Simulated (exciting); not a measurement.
**Na: 7 runs along one coordinate**

System: Na (1 atom in the cell).
Method: Kohn-Sham DFT of a periodic cell, PBEsol, all-electron LAPW+lo, shipped species files, no spin polarisation (exciting sodium).

The 7 runs differ only in the geometry, by an even scaling of the cell at fixed fractional positions. The structure derives from an entry of the Crystallography Open Database.

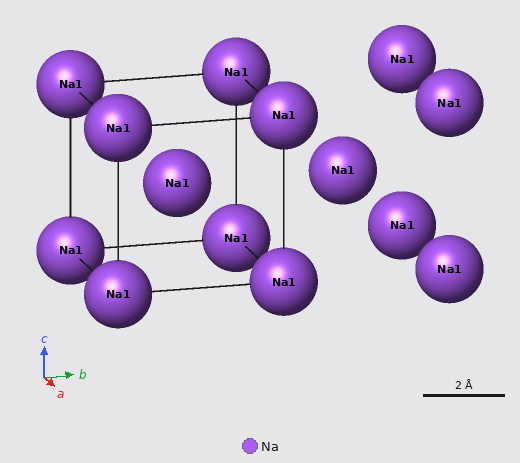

Figure 1. The structure of run 4 (spheres-only view of the cell 2 times as large as that of the calculation, set on its symmetry axes, repeated 1 × 2 × 1, seen slightly off an axis; atoms are numbered from 1 in the order of the input). An atom can appear more than once, as a periodic image.

### Input of run 4
```
<input>
  <title>Na</title>
  <structure speciespath="./" tshift="false">
    <crystal scale="1">
      <basevect>-4.045903632824 4.045903632824 4.045903632824</basevect>
      <basevect>4.045903632824 -4.045903632824 4.045903632824</basevect>
      <basevect>4.045903632824 4.045903632824 -4.045903632824</basevect>
    </crystal>
    <species speciesfile="Na.xml" rmt="2">
      <atom coord="0.000000000000 0.000000000000 0.000000000000"/>
    </species>
  </structure>
  <groundstate do="fromscratch" ngridk="9 9 9" rgkmax="7.5" gmaxvr="14" lmaxapw="10" lmaxmat="10" lmaxvr="8" xctype="GGA_PBE_SOL" stype="Fermi Dirac" swidth="0.00183747" nempty="8" ValenceRelativity="iora*" epsengy="1e-05" epspot="1e-05" maxscl="60" tforce="true" outputlevel="normal"/>
</input>
```

Command:
```bash
OMP_NUM_THREADS=1 exciting_smp
```

Lattice vectors (Å) and fractional positions of run 4:
```
  -2.141000    2.141000    2.141000
   2.141000   -2.141000    2.141000
   2.141000    2.141000   -2.141000
Na  0.000000  0.000000  0.000000
```

Run 5 has the same physical settings and fractional positions; its lattice vectors (Å) are:
```
  -2.155179    2.155179    2.155179
   2.155179   -2.155179    2.155179
   2.155179    2.155179   -2.155179
```

### Results, with one run withheld

```csv
run,volume per atom (Å³),"free energy per atom, from the lowest run given (meV)"
1,36.901,0.00
2,37.686,0.96
3,38.471,2.72
4,39.256,5.10
5,40.041,?
6,40.827,11.53
7,41.612,15.23
```

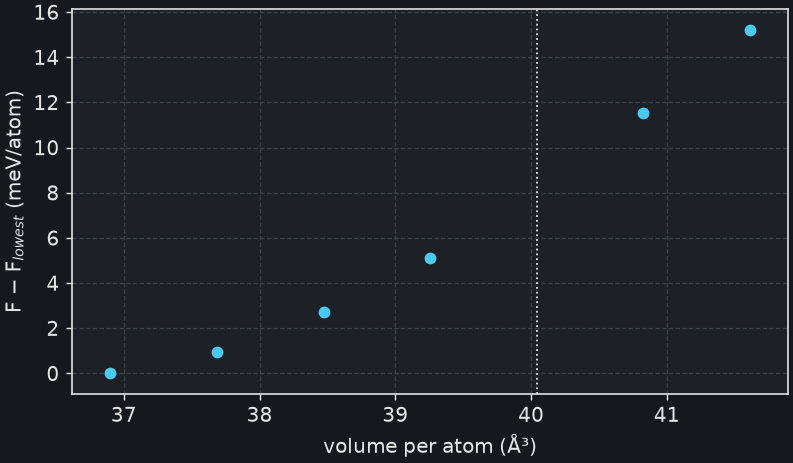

Figure 2. Free energy per atom of the runs given; the dotted line marks run 5.

Estimate the energy of run 5 from the others.

A cubic polynomial in V^(−2/3) (the Birch–Murnaghan form), fitted to the 6 runs given, misses them by at most 0.03 meV per atom. With x = V^(−2/3) − 0.08685 Å⁻², it reads F = 4.5052 − 2222.2 x + 2.4173e+05 x² + 6.4031e+06 x³ (meV per atom). At run 5 it gives 8.10 meV per atom, and the run itself gives 7.80. The fit has no minimum inside this range.

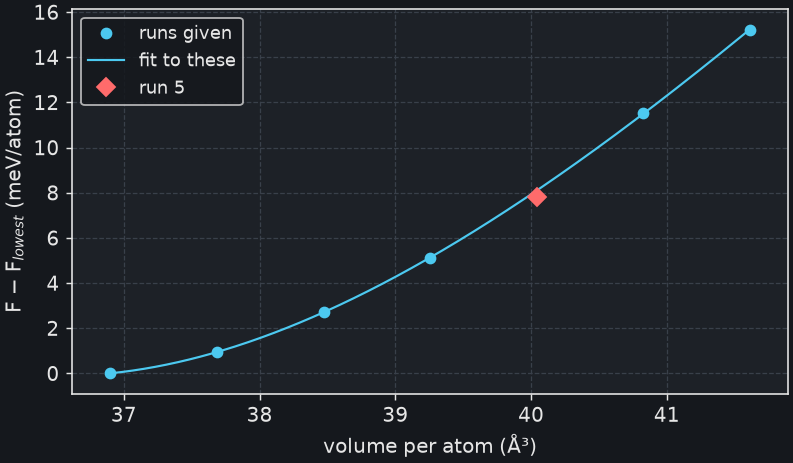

Figure 3. The fit and the withheld run.

### Some lines of the output (run 5)
```
[...]
 DOS at Fermi energy (states/Ha/cell)       :        10.36773292
 Absolute change in total energy   (target) :  0.601042E-05  ( 0.100000E-04)
 Total energy                               :      -162.04642725
 Fermi energy                               :         0.00639616
 DOS at Fermi energy (states/Ha/cell)       :        10.36772379
 Absolute change in total energy   (target) :  0.159943E-04  ( 0.100000E-04)
 Total energy                               :      -162.04641796
 DOS at Fermi energy (states/Ha/cell)       :        10.36771755
 Absolute change in total energy   (target) :  0.929573E-05  ( 0.100000E-04)
 Total energy                               :      -162.04642229
 DOS at Fermi energy (states/Ha/cell)       :        10.36771106
 Absolute change in total energy   (target) :  0.432703E-05  ( 0.100000E-04)
 Total energy                               :      -162.04642237
 DOS at Fermi energy (states/Ha/cell)       :        10.36771296
```

Wall times: PBEsol equation of state (6 runs), 20 to 35 s each; PBEsol single point, 42 s. They ran on one thread of Arm Neoverse V2. Each time covers all that its run computed. The hosts were shared, so the times are rough.
